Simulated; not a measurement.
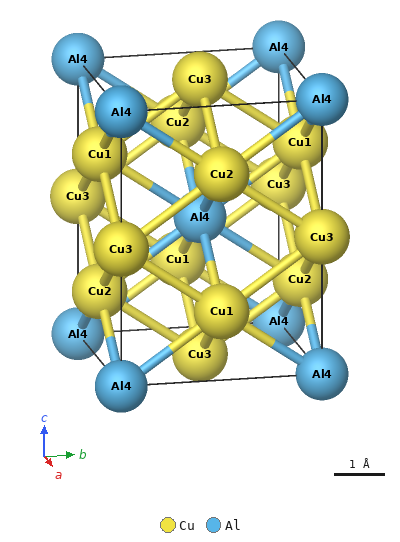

**Figure 1.** The structure as given in the input (ball-and-stick view of the cell 2 times as large as that of the calculation, set on its symmetry axes, seen slightly off an axis; atoms are numbered from 1 in the order of the input).

## AlCu3: one change and its effect

System: AlCu3 (Immm, 4 atoms in the cell).
Method of the first run: Kohn-Sham DFT of a periodic cell, PBEsol, built-in PAW, no spin polarisation.

The structure derives from a Materials Project entry. Text and figures count atoms from 1; the logs count them from 0 in places.

## Input, the first run
```yaml
crystal:
  lattice:
    - [-0.0577602198, 2.888010988, 2.888010988]
    - [2.888010988, -0.0577602198, 2.888010988]
    - [2.8302507682, 2.8302507682, 0.0]
  atoms:
    - { symbol: Cu, position: [0.75, 0.75, 0.75] }
    - { symbol: Cu, position: [0.25, 0.25, 0.25] }
    - { symbol: Cu, position: [0.5, 0.5, 0.5] }
    - { symbol: Al, position: [0.0, 0.0, 0.0] }
hamiltonian:
  xc: pbesol
  pseudopotentials: { kind: paw }
kpoints:
  mp_grid: { grid: [7, 7, 7] }
scf:
  occupations: { method: fermi_dirac, width: 0.05 }
output:
  forces: true
  stress: true
  eigenvalues: true
```

Command:
```bash
dft run input.yaml --threads 2 --pin off --max-ram 5632MiB --backend cpu --events-out ev --progress --plain --runs-dir out
```

Hardware: 2 threads of Arm Neoverse V2, 24 GiB of memory available, shared host.

## Output, shortened to warnings, some set-up lines, iterations and results (the first run)
```
Basis set: ecut = 420 eV, 933 PW (Γ), exchange–correlation on 60×60×54 points (8 copies of the dense FFT grid, shifted against one another)
Symmetry: 8 space group operations
k-points: 64 of 343
Initial density: superposition of atomic densities (neutral atoms: chi_scale 0, normalization atom), corrected by the library's trained network
[...]
SCF iter   1: F=—  HF=-20291.588706 eV  |F-HF|=—  |Δ(HF+E_count)|=         —  Δρ=1.36e-2  dr2=4.50e-2  ethr=1.77e-3  ⟨swp⟩=5.5  Hψ=8059  notcnv=0  defer=19
SCF iter   2: F=—  HF=-20291.578325 eV  |F-HF|=—  |Δ(HF+E_count)|=   1.04e-2  Δρ=9.77e-4  dr2=5.46e-4  ethr=7.50e-5  ⟨swp⟩=2.0  Hψ=4164  notcnv=0  defer=77
SCF iter   3: F=—  HF=-20291.577794 eV  |F-HF|=—  |Δ(HF+E_count)|=   5.31e-4  Δρ=1.43e-3  dr2=6.59e-4  ethr=9.10e-7  ⟨swp⟩=2.0  Hψ=3954  notcnv=0  defer=77
SCF iter   4: F=—  HF=-20291.577570 eV  |F-HF|=—  |Δ(HF+E_count)|=   2.24e-4  Δρ=3.31e-4  dr2=5.58e-5  ethr=9.10e-7  ⟨swp⟩=2.4  Hψ=3137  notcnv=0  defer=77
SCF iter   5: F=—  HF=-20291.577562 eV  |F-HF|=—  |Δ(HF+E_count)|=   8.53e-6  Δρ=2.31e-4  dr2=2.63e-5  ethr=9.31e-8  ⟨swp⟩=2.0  Hψ=3561  notcnv=0  defer=77
SCF iter   6: F=—  HF=-20291.577555 eV  |F-HF|=—  |Δ(HF+E_count)|=   7.11e-6  Δρ=5.85e-5  dr2=1.89e-6  ethr=4.38e-8  ⟨swp⟩=2.5  Hψ=3455  notcnv=0  defer=77
SCF iter   7: F=—  HF=-20291.577555 eV  |F-HF|=—  |Δ(HF+E_count)|=   1.58e-7  Δρ=1.21e-5  dr2=1.09e-7  ethr=3.15e-9  ⟨swp⟩=2.0  Hψ=3370  notcnv=0  defer=77
SCF iter   8: F=-20291.577555 eV  HF=-20291.577555 eV  |F-HF|=4.70e-9  |Δ(HF+E_count)|=   3.49e-8  Δρ=3.55e-6  dr2=6.63e-9  ethr=1.67e-10  ⟨swp⟩=7.0  Hψ=8235  notcnv=0
SCF 1 converged in 8 iterations: F = -20291.577555 eV  dr2 = 6.63e-9
SCF converged after 8 iterations
Free energy (F): -20291.577555 eV
Harris-Foulkes:  -20291.577555 eV  (|F-HF|=4.70e-9)
Internal energy: -20291.573457 eV  (E = F + TS)
E sigma→0 (E₀):  -20291.575506 eV
Entropy (-TS):   -0.004098 eV (-1.025 meV/atom)
Fermi energy:    15.321553 eV
--- Per-component energies (eV) ---
  E_band       = -1157.274755
  E_kinetic    = 926.239078
  E_local      = -13885.863688  (includes V_loc(G=0)·N_el)
  E_nonlocal   = 1181.755842
  E_hartree    = 6173.224465
  E_xc         = -308.812216
  E_vxc        = -378.419413  (∫ρ·V_xc dr)
  E_paw        = -5331.266583  (= ΣΔE_a)
  E_vpaw       = -1347.438107  (= ΣTr[D̂ρ^β])
  E_aug_tail   = 0.000743  (compensation charges beyond the density's cutoff)
  E_ewald      = -9047.488844
  E_core_change = 0.637746  (= ΣΔE_core)
  E_smearing   = -0.004098  (= −TS)
  E_closure    = 0.000000  (closes the sum)
  Σ components = -20291.577555   (vs F -20291.577555, Δ=0.00e0)
--- Forces (eV/Å), atoms counted from 1 ---
  atom   1  Cu     0.00000000     0.00000000     0.00369816
  atom   2  Cu    -0.00000000    -0.00000000    -0.00369816
  atom   3  Cu     0.00000000     0.00000000     0.00000000
  atom   4  Al     0.00000000     0.00000000     0.00000000
  max |Σ_I F_I| component: 4.34e-18 eV/Å
--- Stress (GPa, compression-positive) ---
       -0.579456       5.031047       0.000000
        5.031047      -0.579456       0.000000
        0.000000       0.000000      -0.618108
  P = ⅓ Tr σ = -0.5923 GPa (-5.923 kbar)
```

The input of the second run differs as follows (lines with − go, lines with + come):
```diff
+  convergence: { dr2_threshold: 1.0e-16 }
+  max_iter: 80
```

Predict how the results change.

Both reach the same energy, so the change doesn't alter the result. The SCF takes 15 iterations against 8. On the same kind of shared host the second run took about 1.5 times as long.

## Output, shortened to warnings, some set-up lines, iterations and results (the second run)
```
Basis set: ecut = 420 eV, 933 PW (Γ), exchange–correlation on 60×60×54 points (8 copies of the dense FFT grid, shifted against one another)
Symmetry: 8 space group operations
k-points: 64 of 343
Initial density: superposition of atomic densities (neutral atoms: chi_scale 0, normalization atom), corrected by the library's trained network
[...]
SCF iter   1: F=—  HF=-20291.588706 eV  |F-HF|=—  |Δ(HF+E_count)|=         —  Δρ=1.36e-2  dr2=4.50e-2  ethr=1.77e-3  ⟨swp⟩=5.5  Hψ=8059  notcnv=0  defer=19
SCF iter   2: F=—  HF=-20291.578325 eV  |F-HF|=—  |Δ(HF+E_count)|=   1.04e-2  Δρ=9.77e-4  dr2=5.46e-4  ethr=7.50e-5  ⟨swp⟩=2.0  Hψ=4164  notcnv=0  defer=77
SCF iter   3: F=—  HF=-20291.577794 eV  |F-HF|=—  |Δ(HF+E_count)|=   5.31e-4  Δρ=1.43e-3  dr2=6.59e-4  ethr=9.10e-7  ⟨swp⟩=2.0  Hψ=3954  notcnv=0  defer=77
SCF iter   4: F=—  HF=-20291.577570 eV  |F-HF|=—  |Δ(HF+E_count)|=   2.24e-4  Δρ=3.31e-4  dr2=5.58e-5  ethr=9.10e-7  ⟨swp⟩=2.4  Hψ=3137  notcnv=0  defer=77
SCF iter   5: F=—  HF=-20291.577559 eV  |F-HF|=—  |Δ(HF+E_count)|=   1.12e-5  Δρ=2.31e-4  dr2=2.63e-5  ethr=9.31e-8  ⟨swp⟩=2.0  Hψ=3561  notcnv=0  defer=77
[... 6 lines ...]
SCF iter  12: F=—  HF=-20291.577555 eV  |F-HF|=—  |Δ(HF+E_count)|=  7.28e-12  Δρ=1.08e-8  dr2=4.88e-14  ethr=6.03e-16 (applied; sched 1.00e-12)  ⟨swp⟩=2.0  Hψ=3608  notcnv=0  …
SCF iter  13: F=—  HF=-20291.577555 eV  |F-HF|=—  |Δ(HF+E_count)|=  3.64e-12  Δρ=2.62e-9  dr2=1.61e-15  ethr=8.13e-17 (applied; sched 1.00e-12)  ⟨swp⟩=2.0  Hψ=3281  notcnv=0  …
SCF iter  14: F=—  HF=-20291.577555 eV  |F-HF|=—  |Δ(HF+E_count)|=  1.09e-11  Δρ=1.16e-9  dr2=4.76e-16  ethr=2.69e-18 (applied; sched 1.00e-12)  ⟨swp⟩=2.0  Hψ=4016  notcnv=0  …
SCF iter  15: F=-20291.577555 eV  HF=-20291.577555 eV  |F-HF|=3.64e-12  |Δ(HF+E_count)|=  1.09e-11  Δρ=1.80e-10  dr2=1.64e-17  ethr=1.00e-12  ⟨swp⟩=4.4  Hψ=7251  notcnv=0
SCF 1 converged in 15 iterations: F = -20291.577555 eV  dr2 = 1.64e-17
SCF converged after 15 iterations
Free energy (F): -20291.577555 eV
Harris-Foulkes:  -20291.577555 eV  (|F-HF|=3.64e-12)
Internal energy: -20291.573457 eV  (E = F + TS)
E sigma→0 (E₀):  -20291.575506 eV
Entropy (-TS):   -0.004098 eV (-1.025 meV/atom)
Fermi energy:    15.321545 eV
--- Per-component energies (eV) ---
  E_band       = -1157.275334
  E_kinetic    = 926.238955
  E_local      = -13885.865800  (includes V_loc(G=0)·N_el)
  E_nonlocal   = 1181.756335
  E_hartree    = 6173.226149
  E_xc         = -308.812107
  E_vxc        = -378.419264  (∫ρ·V_xc dr)
  E_paw        = -5331.266634  (= ΣΔE_a)
  E_vpaw       = -1347.438602  (= ΣTr[D̂ρ^β])
  E_aug_tail   = 0.000743  (compensation charges beyond the density's cutoff)
  E_ewald      = -9047.488844
  E_core_change = 0.637746  (= ΣΔE_core)
  E_smearing   = -0.004098  (= −TS)
  E_closure    = 0.000000  (closes the sum)
  Σ components = -20291.577555   (vs F -20291.577555, Δ=0.00e0)
--- Forces (eV/Å), atoms counted from 1 ---
  atom   1  Cu     0.00000000     0.00000000     0.00369921
  atom   2  Cu    -0.00000000    -0.00000000    -0.00369921
  atom   3  Cu     0.00000000     0.00000000    -0.00000000
  atom   4  Al     0.00000000     0.00000000     0.00000000
  max |Σ_I F_I| component: 1.39e-17 eV/Å
--- Stress (GPa, compression-positive) ---
       -0.579488       5.031024       0.000000
        5.031024      -0.579488       0.000000
        0.000000       0.000000      -0.618144
  P = ⅓ Tr σ = -0.5924 GPa (-5.924 kbar)
```

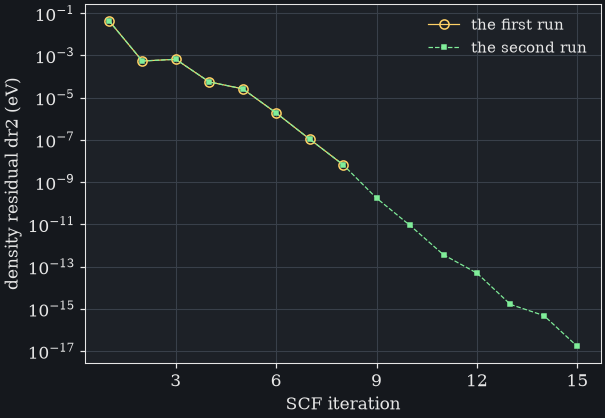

**Figure 2.** Convergence of the two runs: density residual dr2 against the SCF iteration. The first run takes 8 iterations in all, and the second run takes 15.

## The two runs side by side

| quantity | the first run | the second run |
| --- | --- | --- |
| outcome | converged | converged |
| free energy per atom (eV) | −5072.8944 | −5072.8944 |
| energy per atom, smearing taken to zero (eV) | −5072.8939 | −5072.8939 |
| gap on the mesh (eV) | 0.00 | 0.00 |
| pressure (GPa) | −0.59 | −0.59 |
| largest force (eV/Å) | 0.004 | 0.004 |
| SCF iterations | 8 | 15 |
| irreducible k-points | 64 | 64 |
| plane waves at Γ | 933 | 933 |
| wall time (shared host) | 2.6 s | 4 s |

For the second run: The input was spoiled on purpose: an extremely tight threshold (`scf.convergence.dr2_threshold`). The threshold was met all the same, at the cost of more iterations.
